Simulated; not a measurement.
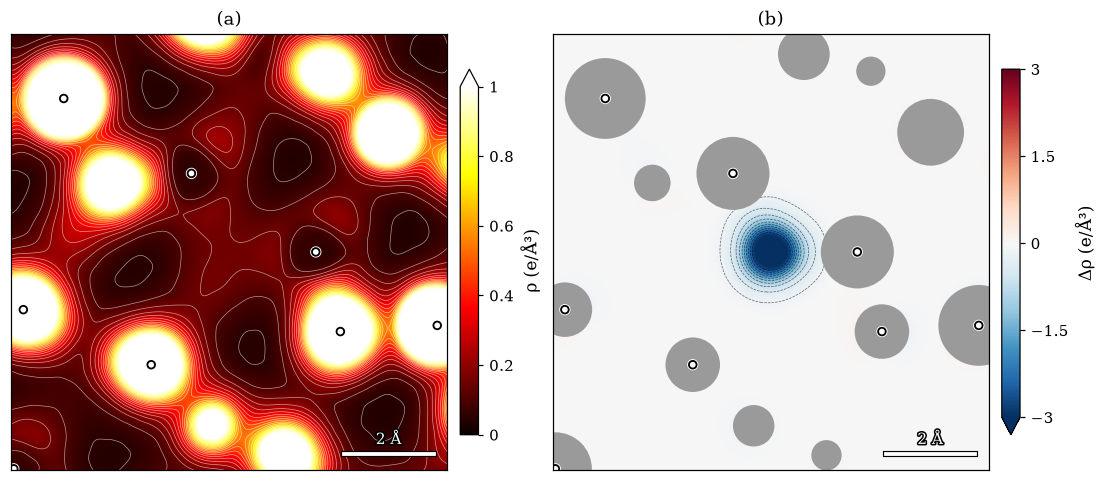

A point defect in Al2InN3, in a 48-site supercell (relaxed): (a) valence pseudo-density and (b) its difference from the perfect crystal, on a plane through the defect site (centre) and two of its neighbours; periodic copies of the defect may show near the edges. Circles mark nuclei; grey discs cover the cores in (b).

Host space group Cmc2_1; k mesh 2×2×2, Gaussian smearing of 0.05 eV; spin-polarised. The host cell comes from a database of computed structures, not from a measurement. Periodic copies of the defect are only 7.7 Å apart, so its states may overlap. The defect started at one place with small seeded moments; other sites and spin states weren't tried.

Method: DFT PBE, scalar-relativistic, plane waves, PAW.

> Which defect is it: an indium vacancy, interstitial Li or a nitrogen vacancy?

A nitrogen vacancy: the site holds no atom, and the density that its bonds or shells gave is missing. Counted by group (filled d shells left out), the cell holds 5 valence electrons fewer than the perfect one, and no moment. The electron count is odd, yet no moment remains: both spins share partly filled bands (by smearing, or filled at some k-points only), which isn't shown to be the ground state.

Cost: 3 timed runs behind this (inputs of 47 to 48 atoms) needed 17 s to 5.4 min of wall time each, on 4 threads of Arm Neoverse N1. Launch command: `dft run input.yaml --threads 4 --pin off --max-ram 10240MiB --backend cpu --events-out ev --progress --plain --runs-dir out`. The machines were shared, and the program was a development build.
